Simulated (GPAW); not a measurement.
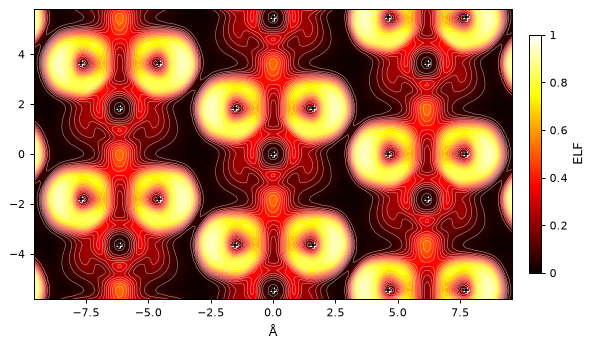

The ELF on a plane through atoms (crosses mark nuclei in the plane).

Computed with Kohn-Sham DFT of a periodic cell, PBEsol, PAW data sets made by gpaw-setup for the functional (GPAW 26.7.0).

Candidates:
A. Mg3GaO4, a = 4.36 Å, b = 4.36 Å, c = 4.36 Å, α = 90.00°, β = 90.00°, γ = 90.00°. Space group Pm-3m; a cell that goes back to a database of computed crystals (as listed there, or changed since), not necessarily the ambient phase; computed pressure about −4 GPa in this cell.
B. WS2, a = 3.16 Å, b = 3.16 Å, c = 18.49 Å, α = 90.00°, β = 90.00°, γ = 120.00°. Space group R3m; not relaxed (largest force 0.6 eV/Å).
C. Ti2B, a = 5.66 Å, b = 5.66 Å, c = 4.74 Å, α = 90.00°, β = 90.00°, γ = 90.00°. Space group I4/mcm; a cell that goes back to a database of computed crystals (as listed there, or changed since), not necessarily the ambient phase; computed pressure about −4 GPa in this cell.

Q: Which system is this?

A: Candidate B: WS2 on the (110) plane of the conventional cell, which holds W and S. W–S (2.39 Å): the ELF peaks at about 0.80 in the valence shell of S, 0.9 Å from its nucleus, and is about 0.50 at the midpoint.

Timing: 3 timed runs behind this (PBEsol single point; inputs of 3 to 8 atoms) took 90 s to 4.9 min of wall time each, on one thread of Arm Neoverse V1 or Arm Neoverse V2. The hosts were shared with other jobs, which can slow a run.
